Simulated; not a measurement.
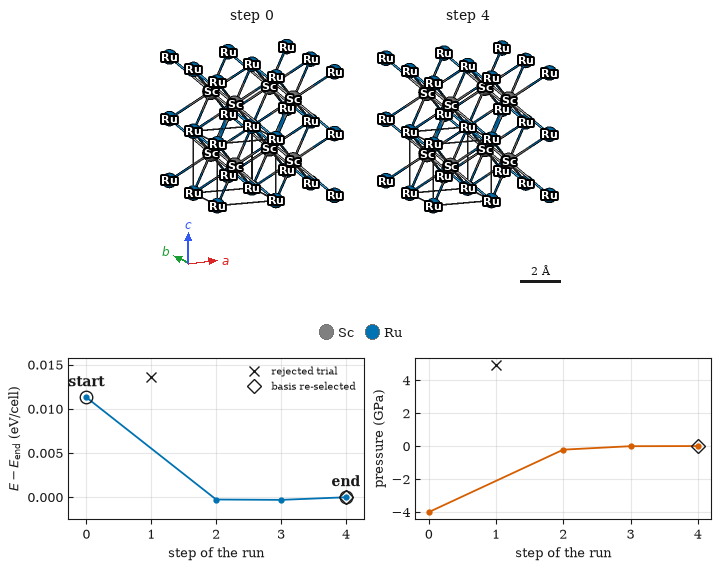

First and last geometry of a relaxation of crystalline ScRu (set up in Pm-3m), with the history of the run. The picture is a ball-and-stick view of the cell of the calculation, repeated 2 × 2 × 2 with one cell outlined, seen slightly off an axis.

Theory: DFT PBE+D3(BJ), scalar-relativistic, plane waves, PAW.

Input
```yaml
crystal:
  lattice:
    - [3.19853354, 0.0, 0.0]
    - [0.0, 3.19853354, 0.0]
    - [0.0, 0.0, 3.19853354]
  atoms:
    - { symbol: Sc, position: [0.5, 0.5, 0.5] }
    - { symbol: Ru, position: [0.0, 0.0, 0.0] }
basis:
  ecutwfc: 420
kpoints:
  mp_grid: { grid: [18, 18, 18] }
hamiltonian:
  xc: pbe
  dispersion: d3bj
scf:
  occupations: { method: gaussian, width: 0.1 }
output:
  forces: true
  stress: true
  eigenvalues: true
relax:
  adjacent_minimum: "off"
  f_tol: 0.01
  max_steps: 80
  cell: { stress_tol: 0.05 }
```

Launched with:
```bash
dft run input.yaml --threads 1 --pin off --max-ram 2048MiB --backend cpu --events-out ev --progress --plain --runs-dir out
```

**What do the curves and the structures tell?**

It converged. After 2 accepted moves (4 points after the start) the energy has fallen by 11.3 meV per cell of the calculation. All forces vanish by symmetry, so only the cell relaxes. The pressure goes from −3.99 to 0.02 GPa. The line search rejected the trial step at point 1 of the run. The SCF was repeated once at an unchanged geometry on a basis and grid sized afresh for the cell, which shifted the energy by 0.3 meV per cell of the calculation at most. The atoms keep their places relative to the cell (all moves are under 0.005 Å). The volume changes by −2.7 %, with a = b = c 3.199 → 3.169 Å (−0.9 %). Near-neighbour distances that change, for instance: Sc1–Sc1 3.199 → 3.169 Å, Sc1–Ru2 2.770 → 2.745 Å. The space group stays Pm-3m (No. 221).

```tsv
step	E − E(0), meV/atom	pressure, GPa	volume, Å³/atom	note
0	0.00	-3.99	16.361	
1	1.13	4.93	15.445	rejected
2	-5.78	-0.20	15.938	
3	-5.80	0.01	15.916	
4	-5.66	0.02	15.916	same geometry, new basis
```

The PBE+D3(BJ) cell relaxation behind this (2 atoms in its input) took 31 s on one thread of Arm Neoverse V2, with a peak memory of 0.41 GiB. The host was shared, and the program was a development build.
